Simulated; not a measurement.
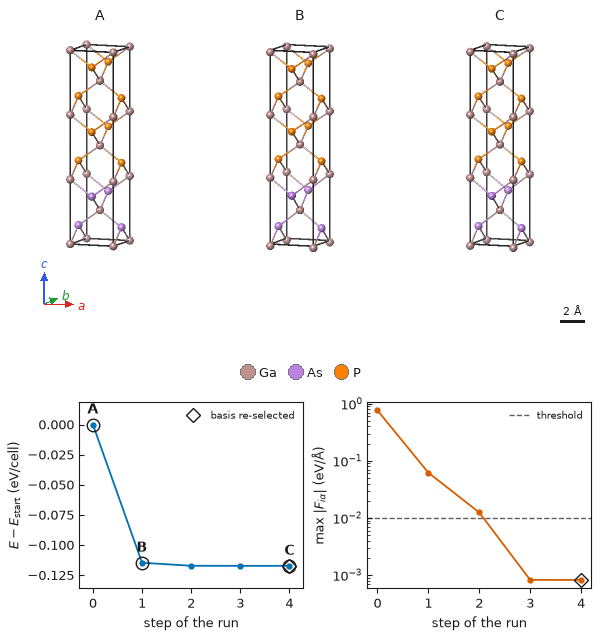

Frames of a relaxation of a crystal of Ga$_{3}$AsP$_{2}$ (set up in P-4m2), marked on the history of the run. Style: ball-and-stick. Shown: the cell of the calculation, slightly off an axis.

Case: superlattice of 2 and 4 planes along [0 0 1].

All numbers below come from DFT PBE, scalar-relativistic, plane waves, PAW.

Input file:
```yaml
crystal:
  lattice:
    - [3.9496625032, 0.0, 0.0]
    - [0.0, 3.9496625032, 0.0]
    - [0.0, 0.0, 16.7569988366]
  atoms:
    - { symbol: Ga, position: [0.0, 0.0, 0.0] }
    - { symbol: Ga, position: [0.5, 0.5, 0.1666666667] }
    - { symbol: As, position: [0.0, 0.5, 0.0833333333] }
    - { symbol: As, position: [0.5, 0.0, 0.25] }
    - { symbol: Ga, position: [0.0, 0.0, 0.3333333333] }
    - { symbol: Ga, position: [0.5, 0.5, 0.5] }
    - { symbol: P, position: [0.0, 0.5, 0.4166666667] }
    - { symbol: P, position: [0.5, 0.0, 0.5833333333] }
    - { symbol: Ga, position: [0.0, 0.0, 0.6666666667] }
    - { symbol: Ga, position: [0.5, 0.5, 0.8333333333] }
    - { symbol: P, position: [0.0, 0.5, 0.75] }
    - { symbol: P, position: [0.5, 0.0, 0.9166666667] }
basis:
  ecutwfc: 420
kpoints:
  mp_grid: { grid: [8, 8, 2] }
hamiltonian:
  xc: pbe
scf:
  occupations: { method: gaussian, width: 0.1 }
output:
  forces: true
  stress: true
  eigenvalues: true
  populations: true
relax:
  adjacent_minimum: "off"
  f_tol: 0.01
  max_steps: 45
  cell: { stress_tol: 0.05 }
```

Launched with:
```bash
dft run input.yaml --threads 2 --pin off --max-ram 5120MiB --backend cpu --events-out ev --progress --plain --runs-dir out
```

### What happens along the run?

After 3 accepted moves (4 points after the start) the energy has fallen by 0.117 eV per cell of the calculation. The largest force component goes from 0.76 to 0.00082 eV/Å. Pressure: 0.09 GPa at the start and −0.01 GPa at the end. At 1 point the geometry stayed and the basis and grid were re-selected for the new cell (energy shift of less than 0.05 meV per cell of the calculation at most each time). The largest moves relative to the cell, 0.14 Å, are those of Ga1 and Ga5. Ga5 goes along +c. By element the largest moves are Ga 0.14 Å, P 0.11 Å, As 0.07 Å. Cell: a = b 3.950 → 3.949 Å (0.0 %), c 16.757 → 16.755 Å (0.0 %). Volume −0.1 %. Some distances before and after: As4–Ga5 2.419 → 2.460 Å, Ga10–P11 2.419 → 2.397 Å. Bond angles that change, for instance: As3–Ga1–As3 109.5° → 106.7°, Ga2–As4–Ga2 109.5° → 106.8°. The space group stays P-4m2 (No. 115). The run took 80 s on 2 threads of Intel(R) Xeon(R) 6975P-C (Granite Rapids) (shared host), peak memory 0.87 GiB. Energy changes below include the shifts from bases selected anew. From step 0 to 1: Ga atoms move most (0.16 Å), energy −0.115 eV per cell of the calculation. From step 1 to 4: Ga and P atoms move most (0.02 Å), volume −0.2 %, energy −2.6 meV per cell of the calculation.

| step | E − E(0), meV/atom | largest force component, eV/Å | pressure, GPa | volume, Å³/atom | note |
| --- | --- | --- | --- | --- | --- |
| 0 | 0.00 | 0.7636 | 0.09 | 21.784 |  |
| 1 | -9.56 | 0.0619 | -0.12 | 21.805 |  |
| 2 | -9.77 | 0.0124 | -0.05 | 21.783 |  |
| 3 | -9.77 | 0.0008 | -0.01 | 21.771 |  |
| 4 | -9.77 | 0.0008 | -0.01 | 21.771 | same geometry, new basis |
